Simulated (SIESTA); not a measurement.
# A series of single points on Pt

System: Pt (P6₃/mmc, 2 atoms in the cell).
Method: Kohn-Sham DFT of a periodic cell, PBEsol, PseudoDojo 0.4 standard, converted to PSML, no spin polarisation (SIESTA 5.4.2).

The 7 runs differ only in the geometry, by an even scaling of the cell at fixed fractional positions. The structure derives from a Materials Project entry.

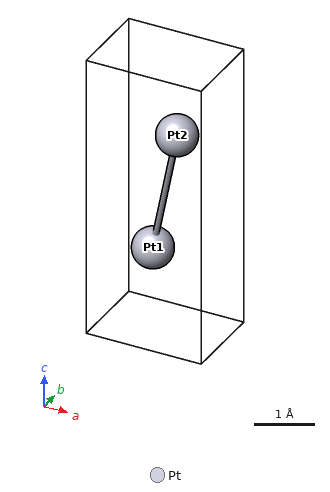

Figure 1. The structure of run 4 (ball-and-stick view of the cell of the calculation, seen slightly off an axis; atoms are numbered from 1 in the order of the input). An atom can appear more than once, as a periodic image.

## Input of run 4
```
SystemName                      Pt
SystemLabel                     Pt
NumberOfSpecies                 1
NumberOfAtoms                   2
%block ChemicalSpeciesLabel
  1  78 Pt
%endblock ChemicalSpeciesLabel

LatticeConstant                 1.0 Ang
%block LatticeVectors
     2.7606656158     0.0000000000     0.0000000000
    -1.3803328079     2.3908065546     0.0000000000
     0.0000000000     0.0000000000     4.7921340000
%endblock LatticeVectors
AtomicCoordinatesFormat         Fractional
%block AtomicCoordinatesAndAtomicSpecies
     0.3333333333     0.6666666667     0.2500000000  1  Pt
     0.6666666667     0.3333333333     0.7500000000  1  Pt
%endblock AtomicCoordinatesAndAtomicSpecies

%block kgrid.MonkhorstPack
   11   0   0  0.0
    0  11   0  0.0
    0   0   6  0.0
%endblock kgrid.MonkhorstPack
XC.Functional                   GGA
XC.Authors                      PBEsol
PAO.BasisSize                   DZP
PAO.EnergyShift                 0.003 Ry
Mesh.Cutoff                     800 Ry
OccupationFunction              FD
ElectronicTemperature           0.05 eV
MaxSCFIterations                120
SCF.MustConverge                false
SCF.Mixer.Method                Pulay
SCF.Mixer.Weight                0.25
SCF.Mixer.History               8
SCF.DM.Tolerance                5.0e-05
SCF.H.Tolerance                 1.0e-03 eV
WriteForces                     true
Charge.Mulliken                 end
%block PAO.Basis
  Pt 5
  n=5 0 2
    2.732 0.000
  n=6 0 2
    7.268 0.000
  n=5 1 2
    3.260 0.000
  n=6 1 1
    7.268
  n=5 2 2
    5.669 0.000
%endblock PAO.Basis
```

Command:
```bash
siesta Pt.fdf > Pt.out 2>&1
```

Run 5 differs from it as follows:
```diff
-     2.7606656158     0.0000000000     0.0000000000
-    -1.3803328079     2.3908065546     0.0000000000
-     0.0000000000     0.0000000000     4.7921340000
+     2.7789487024     0.0000000000     0.0000000000
+    -1.3894743512     2.4066401720     0.0000000000
+     0.0000000000     0.0000000000     4.8238709117
```

## Results, with one run withheld

```tsv
run	volume per atom (Å³)	free energy per atom, from the lowest run given (meV)	pressure (GPa)
1	14.866	11.13	8.97
2	15.182	0.00	2.51
3	15.498	0.96	−3.37
4	15.815	12.96	−8.66
5	16.131	?	?
6	16.447	64.26	−16.77
7	16.763	100.82	−20.24
```

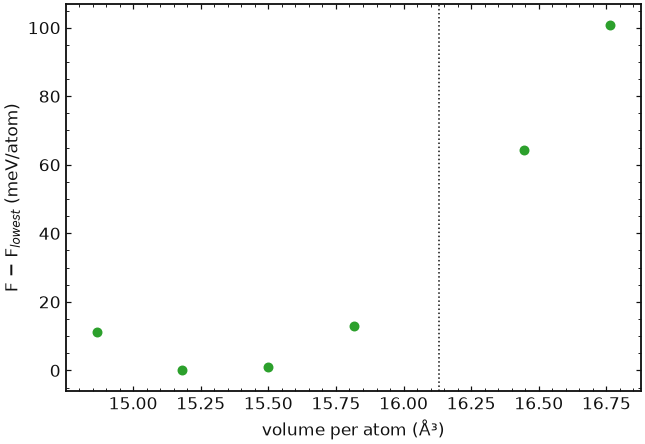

Figure 2. Free energy per atom of the runs given; the dotted line marks run 5.

Fit the runs given and predict run 5.

A cubic polynomial in V^(−2/3) (the Birch–Murnaghan form), fitted to the 6 runs given, misses them by at most 0.14 meV per atom. With x = V^(−2/3) − 0.15923 Å⁻², it reads F = 9.2277 − 6868 x + 1.1257e+06 x² + 6.2494e+06 x³ (meV per atom). At run 5 it gives 34.50 meV per atom, and the run itself gives 34.60. The slope of the fit gives a pressure −dF/dV of −13.05 GPa there, and the run prints −13.14 GPa. The two needn't agree exactly: the fit is approximate, and the printed stress carries an error of its own. The fit has its minimum at 15.307 Å³ per atom, where V d²F/dV² gives 289 GPa. Cell shape and fractional positions are held, so this is the stiffness under even scaling; the relaxed bulk modulus wasn't computed.

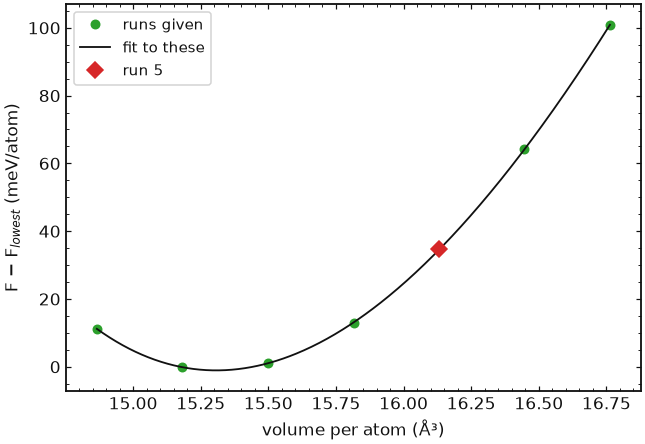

Figure 3. The fit and the withheld run.

## Some lines of the output (run 5)
```
[...]
outcell: Cell volume (Ang**3)        :     32.2617
stepf: Fermi-Dirac step function
siesta: Etot    =     -7101.595598
siesta: FreeEng =     -7101.631435
        iscf     Eharris(eV)        E_KS(eV)     FreeEng(eV)     dDmax    Ef(eV) dHmax(eV)
siesta: E_KS(eV) =            -7104.1187
siesta: E_KS - E_eggbox =     -7104.1187
siesta: Etot    =     -7104.118690
siesta: FreeEng =     -7104.157379
siesta:         Fermi =      -3.656720
siesta: Cell volume =         32.261709 Ang**3
    Orbital volume contribution        =           1.829693 eV
```

Notes: Points of doubt noted for this run: mulliken charges mean little with such far-reaching orbitals. Spin–orbit coupling is left out, which matters for Pt. With a small basis of atomic orbitals these values can differ much from converged plane-wave results.

Timing: 7 timed runs behind this (PBEsol single point; inputs of 2 atoms) needed 38 to 50 s of wall time each (median 44 s), on one thread of Arm Neoverse V2. The hosts were shared with other jobs.
